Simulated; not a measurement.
# PtSe2: substituted relatives, part 2 of 4

The structure type of PtSe2 is kept and its elements are changed: Pt → Ni, Se → Te; Pt → Pd, Se → Te. Wanted are volume, gap and formation energy of each.

DFT PBEsol, scalar-relativistic, plane waves, PAW.

## (4) Rough relaxation on the coarse mesh (NiTe2)

File input.yaml:

```yaml
crystal:
  lattice:
    - [3.9185707364, 0.0, 0.0]
    - [-1.9592853682, 3.3935818043, 0.0]
    - [0.0, 0.0, 5.0747393442]
  atoms:
    - { symbol: Ni, position: [0.0, 0.0, 0.0] }
    - { symbol: Te, position: [0.6666666667, 0.3333333333, 0.7393682785] }
    - { symbol: Te, position: [0.3333333333, 0.6666666667, 0.2606317215] }
basis:
  ecutwfc: 420
kpoints:
  mp_grid: { grid: [6, 6, 4] }
hamiltonian:
  xc: pbesol
scf:
  occupations: { method: gaussian, width: 0.1 }
output:
  forces: true
  stress: true
  eigenvalues: true
relax:
  adjacent_minimum: "off"
  f_tol: 0.05
  max_steps: 60
  cell: { stress_tol: 0.5 }
```

Started as:

```sh
> dft run input.yaml --threads 1 --pin off --max-ram 2560MiB --backend cpu --events-out ev --progress --plain --runs-dir out
```

Log:

```text
Warning: RAYON_NUM_THREADS=1 ignored (pool sized by the plan → 1); use --threads N
Engine: dft, x86_64-unknown-linux-gnu
Pseudopotentials: kind: paw
Pseudopotential: Ni, paw, valence charge 18, recommended cutoff 420 eV (normal), Ni.paw
Pseudopotential: Te, paw, valence charge 16, recommended cutoff 420 eV (normal), Te.paw
Functional definition: PBEsol
  exchange = pbesol_x
  correlation = pbesol_c
Crystal: 3 atoms, lattice volume = 67.484 Å³
Basis set: ecut = 420 eV, 1349 PW (Γ), exchange–correlation on 54×54×72 points (8 copies of the dense FFT grid, shifted against one another)
Bands: 30, of which v1, the nominal top of the filled ones, is band 25 counted from 1 (24 counted from 0)
Symmetry: 12 space group operations
Space group: P-3m1 (ITA 164), of the structure as read, at distance tolerance 4.1e-5 Å
k-points: 24 of 144
Non-local potential: Ni, projectors of the file, l = 0: 3, l = 1: 2, l = 2: 3, l = 3: 1
Non-local potential: Te, projectors of the file, l = 0: 2, l = 1: 2, l = 2: 2, l = 3: 2
PAW form: soft (Blöchl's): semilocal exchange-correlation on the pseudo side does not see the compensation charge
PAW frozen core: Ni, regenerated for the run's functional, and the local potential with it (the file was generated under x = pbe(κ = 0.804, μ = 0.2195149727645171), c = pbe(β = 0.06672455060314922))
PAW frozen core: Te, regenerated for the run's functional, and the local potential with it (the file was generated under x = pbe(κ = 0.804, μ = 0.2195149727645171), c = pbe(β = 0.06672455060314922))
PAW one-centre angular grid: Ni, 590 points (default); XC on 64 Gauss nodes
PAW one-centre angular grid: Te, 590 points (default); XC on 64 Gauss nodes
Initial density: superposition of atomic densities (neutral atoms: chi_scale 0, normalization atom), corrected by the library's trained network
Initial wavefunctions: pseudopotential atomic-orbital guess
Functional: x = pbesol(κ = 0.804, μ = 0.12345679012345678), c = pbesol(β = 0.046)
SCF iter   1: F=—  HF=-19608.732259 eV  |F-HF|=—  |Δ(HF+E_count)|=         —  Δρ=1.59e-2  dr2=1.16e-1  ethr=1.77e-3  ⟨swp⟩=5.9  Hψ=2995  notcnv=0
preconditioner: auto → LDOS  [insulator: Δε(μ)=0.118 eV  Ē_g=8.114 eV  σ=0.100 eV  W_gap=0.55  n_scr=22 (ndim 8)  ℏωp=21.2 eV  f_vac=0.010  D(μ)=1.53/eV (n_scr^D=8)  ε∞_Penn≈7.8  β→1.0]
SCF iter   2: F=—  HF=-19608.737551 eV  |F-HF|=—  |Δ(HF+E_count)|=   5.29e-3  Δρ=1.68e-2  dr2=1.10e-1  ethr=2.32e-4  ⟨swp⟩=2.0  Hψ=1562  notcnv=0  defer=16
preconditioner: auto → Resta (q_TF=auto, 2.595 Å⁻¹)  ε∞=7.8  [insulator: Δε(μ)=0.125 eV  Ē_g=8.155 eV  σ=0.100 eV  W_gap=0.52  n_scr=22 (ndim 8)  ℏωp=21.2 eV  f_vac=0.007  D(μ)=1.62/eV (n_scr^D=8)  ε∞_Penn≈7.8  β→0.5]
SCF iter   3: F=—  HF=-19608.721412 eV  |F-HF|=—  |Δ(HF+E_count)|=   1.61e-2  Δρ=2.37e-3  dr2=2.28e-3  ethr=2.20e-4  ⟨swp⟩=2.0  Hψ=919  notcnv=0  defer=16
SCF iter   4: F=—  HF=-19608.721184 eV  |F-HF|=—  |Δ(HF+E_count)|=   2.28e-4  Δρ=3.46e-4  dr2=7.01e-5  ethr=4.57e-6  ⟨swp⟩=2.0  Hψ=1281  notcnv=0  defer=16
SCF iter   5: F=—  HF=-19608.721192 eV  |F-HF|=—  |Δ(HF+E_count)|=   8.55e-6  Δρ=1.72e-4  dr2=1.44e-5  ethr=1.40e-7  ⟨swp⟩=2.7  Hψ=1306  notcnv=0  defer=16
SCF iter   6: F=—  HF=-19608.721193 eV  |F-HF|=—  |Δ(HF+E_count)|=   2.68e-7  Δρ=4.27e-5  dr2=9.91e-7  ethr=2.87e-8  ⟨swp⟩=2.2  Hψ=888  notcnv=0  defer=16
SCF iter   7: F=-19608.721193 eV  HF=-19608.721193 eV  |F-HF|=8.42e-9  |Δ(HF+E_count)|=   5.88e-8  Δρ=6.76e-6  dr2=4.73e-8  ethr=2.00e-10  ⟨swp⟩=8.2  Hψ=3748  notcnv=0
SCF 1 converged in 7 iterations: F = -19608.721193 eV  dr2 = 4.73e-8
relax step   1: F+E_penalty+E_count = -19608.72119267 eV  Δ(F+E_penalty+E_count) = +0.000e0 eV  max|allowed force component| = 6.018e-1 eV/Å  Δτ_max = 0.0000 Å  P = -4.197 GPa  Ω = 67.484 Å³  (7 SCF iters, dr2 threshold 1.00e-7 eV, accepted)
Crystal: 3 atoms, lattice volume = 66.410 Å³
Basis set: ecut = 420 eV, 1301 PW (Γ), exchange–correlation on 54×54×72 points (8 copies of the dense FFT grid, shifted against one another)
Initial density: handed on by an earlier stage of this run
Initial wavefunctions: those handed on with the density
iter 1 solved again at ethr=7.67e-5 eV; its pass at ethr=3.10e-3 eV (dr2=3.84e-2 eV) is discarded
SCF iter   1: F=—  HF=-19608.690238 eV  |F-HF|=—  |Δ(HF+E_count)|=         —  Δρ=1.03e-2  dr2=3.89e-2  ethr=7.67e-5  ⟨swp⟩=2.0  Hψ=4077  notcnv=0
preconditioner: auto → LDOS  [metal: Δε(μ)=0.017 eV  Ē_g=8.530 eV  σ=0.100 eV  W_gap=0.09  n_scr=22 (ndim 8)  ℏωp=21.4 eV  f_vac=0.017  D(μ)=2.34/eV (n_scr^D=22)  β→1.0]
SCF iter   2: F=—  HF=-19608.682989 eV  |F-HF|=—  |Δ(HF+E_count)|=   7.25e-3  Δρ=4.65e-3  dr2=1.12e-2  ethr=7.67e-5  ⟨swp⟩=2.0  Hψ=1341  notcnv=0
SCF iter   3: F=—  HF=-19608.679823 eV  |F-HF|=—  |Δ(HF+E_count)|=   3.17e-3  Δρ=2.72e-3  dr2=4.89e-3  ethr=2.25e-5  ⟨swp⟩=2.0  Hψ=1298  notcnv=0
SCF iter   4: F=—  HF=-19608.679361 eV  |F-HF|=—  |Δ(HF+E_count)|=   4.62e-4  Δρ=1.59e-3  dr2=1.66e-3  ethr=9.78e-6  ⟨swp⟩=1.0  Hψ=720  notcnv=0
SCF iter   5: F=—  HF=-19608.679160 eV  |F-HF|=—  |Δ(HF+E_count)|=   2.02e-4  Δρ=3.68e-4  dr2=9.20e-5  ethr=3.32e-6  ⟨swp⟩=1.2  Hψ=725  notcnv=0
SCF iter   6: F=—  HF=-19608.679148 eV  |F-HF|=—  |Δ(HF+E_count)|=   1.13e-5  Δρ=7.02e-5  dr2=1.99e-6  ethr=1.84e-7  ⟨swp⟩=2.2  Hψ=1107  notcnv=0
SCF iter   7: F=—  HF=-19608.679148 eV  |F-HF|=—  |Δ(HF+E_count)|=   1.24e-7  Δρ=3.06e-5  dr2=3.57e-7  ethr=6.00e-10  ⟨swp⟩=7.0  Hψ=3592  notcnv=0
SCF iter   8: F=-19608.679148 eV  HF=-19608.679148 eV  |F-HF|=9.92e-9  |Δ(HF+E_count)|=   2.89e-8  Δρ=4.68e-6  dr2=1.97e-8  ethr=6.00e-10  ⟨swp⟩=5.2  Hψ=3009  notcnv=0
SCF 2 converged in 8 iterations: F = -19608.679148 eV  dr2 = 1.97e-8
relax step   2: F+E_penalty+E_count = -19608.67914838 eV  Δ(F+E_penalty+E_count) = +4.204e-2 eV  max|allowed force component| = 1.148e0 eV/Å  Δτ_max = 0.1541 Å  P = +2.879 GPa  Ω = 66.410 Å³  energy of the carried Pulay correction = +2.554e-4 eV  (8 SCF iters, dr2 threshold 3.00e-7 eV, rejected (line search))
Crystal: 3 atoms, lattice volume = 65.021 Å³
Basis set: ecut = 420 eV, 1277 PW (Γ), exchange–correlation on 54×54×72 points (8 copies of the dense FFT grid, shifted against one another)
iter 1 solved again at ethr=1.42e-4 eV; its pass at ethr=3.10e-3 eV (dr2=7.11e-2 eV) is discarded
SCF iter   1: F=—  HF=-19608.799932 eV  |F-HF|=—  |Δ(HF+E_count)|=         —  Δρ=1.15e-2  dr2=7.10e-2  ethr=1.42e-4  ⟨swp⟩=1.0  Hψ=3998  notcnv=0
preconditioner: auto → Resta (q_TF=auto, 2.611 Å⁻¹)  ε∞=7.6  [insulator: Δε(μ)=0.171 eV  Ē_g=8.409 eV  σ=0.100 eV  W_gap=0.66  n_scr=22 (ndim 8)  ℏωp=21.6 eV  f_vac=0.005  D(μ)=1.23/eV (n_scr^D=2)  ε∞_Penn≈7.6]
SCF iter   2: F=—  HF=-19608.791608 eV  |F-HF|=—  |Δ(HF+E_count)|=   8.32e-3  Δρ=4.53e-3  dr2=1.29e-2  ethr=1.42e-4  ⟨swp⟩=2.0  Hψ=760  notcnv=0
SCF iter   3: F=—  HF=-19608.789630 eV  |F-HF|=—  |Δ(HF+E_count)|=   1.98e-3  Δρ=1.05e-3  dr2=6.40e-4  ethr=2.57e-5  ⟨swp⟩=2.0  Hψ=882  notcnv=0
SCF iter   4: F=—  HF=-19608.789592 eV  |F-HF|=—  |Δ(HF+E_count)|=   3.79e-5  Δρ=4.51e-4  dr2=1.22e-4  ethr=1.28e-6  ⟨swp⟩=2.1  Hψ=982  notcnv=0
SCF iter   5: F=—  HF=-19608.789586 eV  |F-HF|=—  |Δ(HF+E_count)|=   5.61e-6  Δρ=8.98e-5  dr2=7.27e-6  ethr=2.45e-7  ⟨swp⟩=2.0  Hψ=982  notcnv=0
SCF iter   6: F=—  HF=-19608.789579 eV  |F-HF|=—  |Δ(HF+E_count)|=   7.62e-6  Δρ=3.45e-5  dr2=9.62e-7  ethr=1.45e-8  ⟨swp⟩=2.2  Hψ=1217  notcnv=0
SCF iter   7: F=—  HF=-19608.789581 eV  |F-HF|=—  |Δ(HF+E_count)|=   1.92e-6  Δρ=7.88e-6  dr2=5.66e-8  ethr=1.92e-9  ⟨swp⟩=2.4  Hψ=1145  notcnv=0
SCF iter   8: F=—  HF=-19608.789581 eV  |F-HF|=—  |Δ(HF+E_count)|=   2.81e-9  Δρ=3.26e-6  dr2=6.64e-9  ethr=1.13e-10  ⟨swp⟩=2.0  Hψ=1224  notcnv=0
SCF iter   9: F=-19608.789581 eV  HF=-19608.789581 eV  |F-HF|=3.27e-11  |Δ(HF+E_count)|=  7.20e-10  Δρ=9.88e-7  dr2=4.75e-10  ethr=6.00e-12  ⟨swp⟩=4.7  Hψ=2691  notcnv=0
SCF 3 converged in 9 iterations: F = -19608.789581 eV  dr2 = 4.75e-10
relax step   3: F+E_penalty+E_count = -19608.78958063 eV  Δ(F+E_penalty+E_count) = -6.839e-2 eV  max|allowed force component| = 9.663e-2 eV/Å  Δτ_max = 0.0345 Å  P = -0.149 GPa  Ω = 65.021 Å³  energy of the carried Pulay correction = +5.922e-4 eV  (9 SCF iters, accepted)
Crystal: 3 atoms, lattice volume = 66.005 Å³
Basis set: ecut = 420 eV, 1289 PW (Γ), exchange–correlation on 54×54×72 points (8 copies of the dense FFT grid, shifted against one another)
iter 1 solved again at ethr=5.51e-5 eV; its pass at ethr=3.10e-3 eV (dr2=2.76e-2 eV) is discarded
SCF iter   1: F=—  HF=-19608.793575 eV  |F-HF|=—  |Δ(HF+E_count)|=         —  Δρ=6.30e-3  dr2=2.70e-2  ethr=5.51e-5  ⟨swp⟩=2.0  Hψ=3660  notcnv=0
preconditioner: auto → LDOS  [metal: Δε(μ)=0.075 eV  Ē_g=8.356 eV  σ=0.100 eV  W_gap=0.36  n_scr=22 (ndim 8)  ℏωp=21.4 eV  f_vac=0.010  D(μ)=1.73/eV (n_scr^D=8)  β→1.0]
SCF iter   2: F=—  HF=-19608.791530 eV  |F-HF|=—  |Δ(HF+E_count)|=   2.04e-3  Δρ=2.10e-3  dr2=2.63e-3  ethr=5.40e-5  ⟨swp⟩=3.0  Hψ=1255  notcnv=0
SCF iter   3: F=—  HF=-19608.791062 eV  |F-HF|=—  |Δ(HF+E_count)|=   4.68e-4  Δρ=1.12e-3  dr2=1.13e-3  ethr=5.25e-6  ⟨swp⟩=2.0  Hψ=1222  notcnv=0
SCF iter   4: F=—  HF=-19608.790890 eV  |F-HF|=—  |Δ(HF+E_count)|=   1.72e-4  Δρ=5.01e-4  dr2=1.53e-4  ethr=2.26e-6  ⟨swp⟩=2.2  Hψ=1192  notcnv=0
SCF iter   5: F=—  HF=-19608.790864 eV  |F-HF|=—  |Δ(HF+E_count)|=   2.62e-5  Δρ=1.14e-4  dr2=6.09e-6  ethr=3.06e-7  ⟨swp⟩=2.0  Hψ=812  notcnv=0
SCF iter   6: F=-19608.790863 eV  HF=-19608.790863 eV  |F-HF|=7.82e-8  |Δ(HF+E_count)|=   1.23e-6  Δρ=1.41e-5  dr2=1.89e-7  ethr=6.00e-10  ⟨swp⟩=5.2  Hψ=3985  notcnv=0
SCF 4 converged in 6 iterations: F = -19608.790863 eV  dr2 = 1.89e-7
relax step   4: F+E_penalty+E_count = -19608.79086266 eV  Δ(F+E_penalty+E_count) = -1.282e-3 eV  max|allowed force component| = 1.261e-1 eV/Å  Δτ_max = 0.0330 Å  P = -0.184 GPa  Ω = 66.005 Å³  energy of the carried Pulay correction = +3.529e-4 eV  (6 SCF iters, dr2 threshold 3.00e-7 eV, accepted)
Crystal: 3 atoms, lattice volume = 65.373 Å³
Basis set: ecut = 420 eV, 1265 PW (Γ), exchange–correlation on 54×54×72 points (8 copies of the dense FFT grid, shifted against one another)
iter 1 solved again at ethr=1.30e-5 eV; its pass at ethr=3.10e-3 eV (dr2=6.50e-3 eV) is discarded
SCF iter   1: F=—  HF=-19608.794427 eV  |F-HF|=—  |Δ(HF+E_count)|=         —  Δρ=3.08e-3  dr2=6.67e-3  ethr=1.30e-5  ⟨swp⟩=1.3  Hψ=3585  notcnv=0
preconditioner: auto → Kerker (q_TF=auto, 2.609 Å⁻¹)  [metal: Δε(μ)=0.108 eV  Ē_g=8.401 eV  σ=0.100 eV  W_gap=0.48  n_scr=22 (ndim 8)  ℏωp=21.5 eV  f_vac=0.007  D(μ)=1.52/eV (n_scr^D=8)]
SCF iter   2: F=—  HF=-19608.793917 eV  |F-HF|=—  |Δ(HF+E_count)|=   5.10e-4  Δρ=1.12e-3  dr2=1.45e-3  ethr=1.30e-5  ⟨swp⟩=1.0  Hψ=720  notcnv=0
SCF iter   3: F=—  HF=-19608.793727 eV  |F-HF|=—  |Δ(HF+E_count)|=   1.90e-4  Δρ=4.15e-4  dr2=2.41e-4  ethr=2.91e-6  ⟨swp⟩=1.4  Hψ=730  notcnv=0
SCF iter   4: F=—  HF=-19608.793699 eV  |F-HF|=—  |Δ(HF+E_count)|=   2.72e-5  Δρ=1.70e-4  dr2=1.94e-5  ethr=4.82e-7  ⟨swp⟩=2.0  Hψ=1010  notcnv=0
SCF iter   5: F=—  HF=-19608.793696 eV  |F-HF|=—  |Δ(HF+E_count)|=   3.11e-6  Δρ=4.23e-5  dr2=2.42e-6  ethr=3.89e-8  ⟨swp⟩=2.0  Hψ=968  notcnv=0
SCF iter   6: F=—  HF=-19608.793696 eV  |F-HF|=—  |Δ(HF+E_count)|=   2.51e-7  Δρ=1.53e-5  dr2=3.53e-7  ethr=4.84e-9  ⟨swp⟩=2.1  Hψ=932  notcnv=0
SCF iter   7: F=-19608.793696 eV  HF=-19608.793696 eV  |F-HF|=3.69e-8  |Δ(HF+E_count)|=   4.11e-8  Δρ=8.67e-6  dr2=5.90e-8  ethr=6.00e-10  ⟨swp⟩=6.2  Hψ=3270  notcnv=0
SCF 5 converged in 7 iterations: F = -19608.793696 eV  dr2 = 5.90e-8
relax step   5: F+E_penalty+E_count = -19608.79369602 eV  Δ(F+E_penalty+E_count) = -2.833e-3 eV  max|allowed force component| = 2.350e-3 eV/Å  Δτ_max = 0.0178 Å  P = +0.026 GPa  Ω = 65.373 Å³  energy of the carried Pulay correction = +5.061e-4 eV  (7 SCF iters, dr2 threshold 3.00e-7 eV, accepted)
Initial wavefunctions: pseudopotential atomic-orbital guess (no wavefunctions were taken with the density)
iter 1 solved again at ethr=9.12e-8 eV; its pass at ethr=3.10e-3 eV (dr2=4.56e-5 eV) is discarded
SCF iter   1: F=—  HF=-19608.793108 eV  |F-HF|=—  |Δ(HF+E_count)|=         —  Δρ=1.61e-4  dr2=5.85e-7  ethr=9.12e-8  ⟨swp⟩=3.9  Hψ=4949  notcnv=0
preconditioner: auto → Kerker (q_TF=auto, 2.609 Å⁻¹)  [metal: Δε(μ)=0.107 eV  Ē_g=8.392 eV  σ=0.100 eV  W_gap=0.48  n_scr=22 (ndim 8)  ℏωp=21.5 eV  f_vac=0.008  D(μ)=1.54/eV (n_scr^D=8)]
SCF iter   2: F=—  HF=-19608.793152 eV  |F-HF|=—  |Δ(HF+E_count)|=   4.39e-5  Δρ=8.41e-5  dr2=3.47e-7  ethr=1.17e-9  ⟨swp⟩=2.4  Hψ=1308  notcnv=0
SCF iter   3: F=—  HF=-19608.793169 eV  |F-HF|=—  |Δ(HF+E_count)|=   1.66e-5  Δρ=1.13e-5  dr2=7.56e-9  ethr=6.94e-10  ⟨swp⟩=1.0  Hψ=721  notcnv=0
iter 4 did not close the SCF: its close was put off for the readings that it lacked (scf_convergence_deferred on its scf_iter line)
SCF iter   4: F=-19608.793169 eV  HF=-19608.793169 eV  |F-HF|=2.34e-9  |Δ(HF+E_count)|=   2.48e-7  Δρ=1.77e-6  dr2=1.30e-9  ethr=1.51e-11  ⟨swp⟩=2.0  Hψ=1291  notcnv=0
iter 5 did not close the SCF: its close was put off for the readings that it lacked (scf_convergence_deferred on its scf_iter line)
SCF iter   5: F=-19608.793169 eV  HF=-19608.793169 eV  |F-HF|=1.20e-10  |Δ(HF+E_count)|=   2.63e-9  Δρ=8.27e-7  dr2=4.39e-10  ethr=2.61e-12  ⟨swp⟩=2.0  Hψ=831  notcnv=0
SCF iter   6: F=-19608.793169 eV  HF=-19608.793169 eV  |F-HF|=1.46e-11  |Δ(HF+E_count)|=  5.46e-11  Δρ=2.62e-7  dr2=7.07e-11  ethr=1.00e-12  ⟨swp⟩=2.8  Hψ=2968  notcnv=0
SCF 6 converged in 6 iterations: F = -19608.793169 eV  dr2 = 7.07e-11
relax step   6: F+E_penalty+E_count = -19608.79316893 eV  Δ(F+E_penalty+E_count) = +5.271e-4 eV  max|allowed force component| = 2.231e-3 eV/Å  Δτ_max = 0.0000 Å  P = +0.029 GPa  Ω = 65.373 Å³  stress off target by 7.22e-2 GPa  SCF on the basis re-selected at this cell (its energy is not comparable with the rows above)  (6 SCF iters)
basis re-selected at this cell: Δ(F+E_penalty+E_count) = +5.271e-4 eV, ΔP = +0.003 GPa vs the last step (what re-selecting the basis moved, of the pressure what is left beyond the Pulay correction that the steps carried, after the strain that the cell walked since its last selection, with what the two solves' SCF thresholds leave and, on support functions, any second-order correction that the steps lacked; it is no measure of the basis error at this ecutwfc). This SCF's stress stands 7.22e-2 GPa from its target on what of the cell is left free (relax.cell.stress_tol is 5.00e-1 GPa) and its largest allowed force component is 2.23e-3 eV/Å (relax.f_tol is 5.00e-2 eV/Å): within both
SCF converged after 6 iterations
Free energy (F): -19608.793169 eV
Harris-Foulkes:  -19608.793169 eV  (|F-HF|=1.46e-11)
Internal energy: -19608.785472 eV  (E = F + TS)
E sigma→0 (E₀):  -19608.789320 eV
Entropy (-TS):   -0.007697 eV (-2.566 meV/atom)
Fermi energy:    12.994793 eV
--- Per-component energies (eV) ---
  E_band       = -786.437053
  E_kinetic    = 648.759964
  E_local      = -6857.842571  (includes V_loc(G=0)·N_el)
  E_nonlocal   = 23.380377
  E_hartree    = 3504.265798
  E_xc         = -332.875498
  E_vxc        = -319.908385  (∫ρ·V_xc dr)
  E_paw        = -10767.384526  (= ΣΔE_a)
  E_vpaw       = -1289.358311  (= ΣTr[D̂ρ^β])
  E_aug_tail   = 0.000046  (compensation charges beyond the density's cutoff)
  E_ewald      = -5828.035981
  E_core_change = 0.946919  (= ΣΔE_core)
  E_smearing   = -0.007697  (= −TS)
  E_closure    = -0.000000  (closes the sum)
  Σ components = -19608.793169   (vs F -19608.793169, Δ=0.00e0)
--- Forces (eV/Å), atoms counted from 1 ---
  atom   1  Ni    -0.00000000     0.00000000     0.00000000
  atom   2  Te    -0.00000000     0.00000000     0.00223058
  atom   3  Te     0.00000000    -0.00000000    -0.00223058
  max |Σ_I F_I| component: 5.26e-31 eV/Å
--- Stress (GPa, compression-positive) ---
        0.072157      -0.000000      -0.000000
       -0.000000       0.072157       0.000000
       -0.000000       0.000000      -0.056128
  P = ⅓ Tr σ = 0.0294 GPa (0.294 kbar)
--- Band table (eV; the first three rows and the last of 24) ---
  k-point 0: bands = ["-90.2772", "-50.8476", "-50.8476", "-50.8046", "-24.3102", "-24.3102", "-24.3053", "-24.3005", "-24.2819", "-24.2819", "-24.2706", "-24.2706", "-24.2694", "-24.2694", "-1.1699", "2.5211", "6.6093", "9.1619", "9.1619", "10.7191", "10.7191", "11.2344", "13.2212", "13.2212", "13.8580", "13.8580", "15.4894", "16.3335", "18.4980", "19.4121"]
  k-point 1: bands = ["-90.2772", "-50.8476", "-50.8476", "-50.8046", "-24.3073", "-24.3073", "-24.3045", "-24.3011", "-24.2881", "-24.2881", "-24.2709", "-24.2709", "-24.2659", "-24.2659", "-0.8670", "1.5718", "7.9927", "9.2213", "9.2213", "10.7096", "10.7096", "11.2409", "12.8554", "12.8554", "14.0644", "14.3210", "14.3210", "16.7490", "18.7527", "18.7527"]
  k-point 2: bands = ["-90.2772", "-50.8476", "-50.8476", "-50.8046", "-24.3030", "-24.3026", "-24.3007", "-24.3007", "-24.2972", "-24.2972", "-24.2702", "-24.2702", "-24.2643", "-24.2643", "-0.2445", "0.4970", "9.2839", "9.2839", "9.7894", "10.7021", "10.7021", "11.2031", "12.2943", "12.6169", "12.6169", "14.6826", "14.6826", "17.5317", "18.2497", "18.2497"]
  k-point 23: bands = ["-90.2772", "-50.8481", "-50.8481", "-50.8045", "-24.3094", "-24.3094", "-24.2981", "-24.2976", "-24.2865", "-24.2865", "-24.2671", "-24.2661", "-24.2661", "-24.2646", "1.6933", "1.6933", "7.1967", "7.1967", "7.6377", "8.8382", "10.3673", "10.3673", "10.8728", "11.1583", "11.1583", "15.2840", "15.2840", "20.0105", "20.0105", "20.3783"]
--- Relaxed structure (5 steps of the walk, 4 accepted, 1 SCFs on fresh bases) ---
  F+E_penalty+E_count = -19608.79316893 eV   max|allowed force component| = 2.231e-3 eV/Å   (the final SCF, on the basis selected at the relaxed cell)
  cell:  # Å, volume = 65.3732 Å³
    - [3.828623794193896, 4.943148499738714e-34, 0.0]
    - [-1.914311897096948, 3.315685467305478, -1.546472298382274e-32]
    - [-1.280323457868899e-33, -1.984501359696793e-32, 5.149723879912143]
  atoms:
    - { symbol: Ni, position: [8.202782716300492e-35, 2.2070272630741653e-35, -4.557799874547776e-19] }
    - { symbol: Te, position: [0.6666666666666666, 0.3333333333333333, 0.7491594659783175] }
    - { symbol: Te, position: [0.3333333333333333, 0.6666666666666666, 0.2508405340216826] }
```

It took 18 s on 1 thread of Oxide Virtual Turin-like (Zen 5), shared host; peak memory 0.42 GiB.

The steps of the relaxation:

| step | E - E(step 1) (eV/cell) | largest force component (eV/Å) | pressure (GPa) | volume (Å³) |
| --- | --- | --- | --- | --- |
| 1 | 0.0000 | 0.6018 | -4.20 | 67.48 |
| 2 | 0.0420 | 1.1480 | 2.88 | 66.41 |
| 3 | -0.0684 | 0.0966 | -0.15 | 65.02 |
| 4 | -0.0697 | 0.1261 | -0.18 | 66.00 |
| 5 | -0.0725 | 0.0024 | 0.03 | 65.37 |
| 6 | -0.0720 | 0.0022 | 0.03 | 65.37 |

Step 1 is the start. Step 6 repeats the geometry before it on a plane-wave basis chosen anew for that cell, so its energy need not be comparable with the rows above. Step 2 was tried and not accepted.

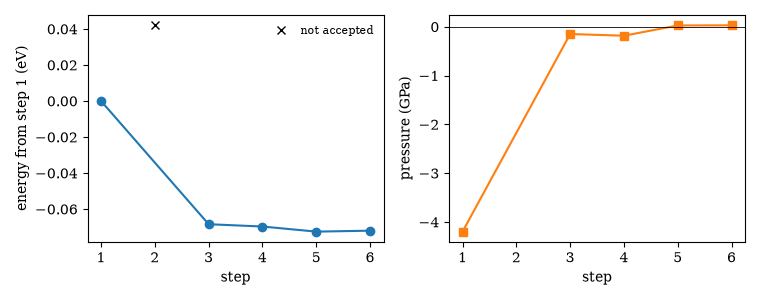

Energy and pressure along the relaxation.

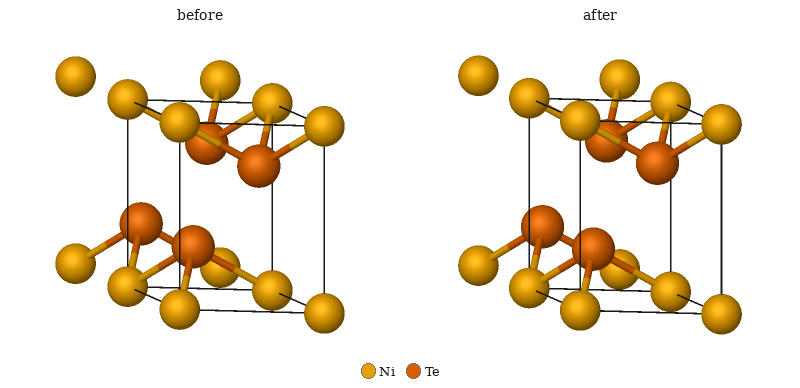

Before and after, at one scale.

|  | before | after | change |
| --- | --- | --- | --- |
| a (Å) | 3.919 | 3.829 | -2.3 % |
| b (Å) | 3.919 | 3.829 | -2.3 % |
| c (Å) | 5.075 | 5.150 | +1.5 % |
| volume (Å³/atom) | 22.49 | 21.79 | -3.1 % |
| shortest distance (Å) | 2.621 | 2.560 | -2.3 % |
| space group (0.01 Å) | P-3m1 | P-3m1 | same |

The run keeps the 12 symmetry operations of the start, so it could not have lowered the symmetry.

[end of part 2 of 4]
